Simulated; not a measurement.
System: ZnS (space group F-43m).

Computed with an electronic-structure code: plane-wave DFT, no spin polarisation; energies at scaled volumes of the given cell, shape and fractions fixed, counted from the fit's minimum, third-order Birch-Murnaghan fit. All runs: no spin polarisation.

occupations Fermi–Dirac; smearing width 0.05 eV; potentials built-in PAW.

Settings that differ: PBE: density cutoff 1680 eV, wave cutoff 420 eV, k mesh 9×9×9; HSE06: density cutoff 1680 eV, wave cutoff 420 eV, k mesh 5×5×5; r2SCAN0: density cutoff 2000 eV, wave cutoff 500 eV, k mesh 5×5×5; PBEsol0: density cutoff 1680 eV, wave cutoff 420 eV, k mesh 5×5×5.

Predict the energy against volume, with one curve for each functional. The cases: PBE; HSE06; r2SCAN0; PBEsol0.

The fitted equilibrium volumes, smallest first, are PBEsol0 19.282, r2SCAN0 19.622, HSE06 19.977, PBE 20.163 Å³/atom. The fitted bulk moduli, smallest first, are PBE 69.5, HSE06 75.0, r2SCAN0 80.9, PBEsol0 82.4 GPa.

PBE:
```csv
volume (Å³/atom),energy (meV/atom)
18.54,32.88
18.94,18.11
19.33,8.02
19.73,2.13
20.12,0.02
20.52,1.29
20.91,5.62
```

HSE06:
```csv
volume (Å³/atom),energy (meV/atom)
18.54,27.46
18.94,13.89
19.33,5.17
19.73,0.76
20.12,0.26
20.52,3.22
20.91,9.43
```

r2SCAN0:
```csv
volume (Å³/atom),energy (meV/atom)
18.54,16.55
18.94,6.42
19.33,1.11
19.73,0.15
20.12,3.06
20.52,9.50
20.91,19.09
```

PBEsol0:
```csv
volume (Å³/atom),energy (meV/atom)
18.54,7.80
18.94,1.62
19.33,0.04
19.73,2.54
20.12,8.73
20.52,18.18
20.91,30.67
```

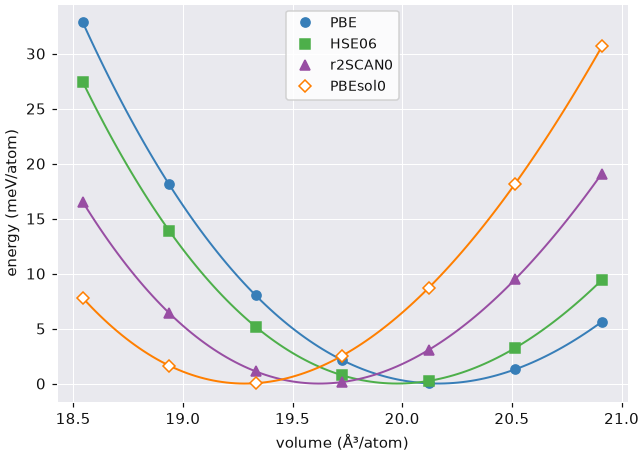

Run times: 32 timed runs behind this (inputs of 2 atoms) needed 1.7 s to 7.2 min of wall time each (median 49 s), on 1 to 2 threads of various Intel Xeon processors. Of these: PBE single point (7 runs), 1.7 to 3.3 s each on one thread; PBEsol0 single point (7 runs), 13 to 22 s each on 2 threads; PBEsol0 equation of state, 1.9 min on 2 threads; HSE06 equation of state, 7.2 min on 2 threads. This isn't a like-for-like benchmark. The hosts were shared with other jobs. The program was a development build.
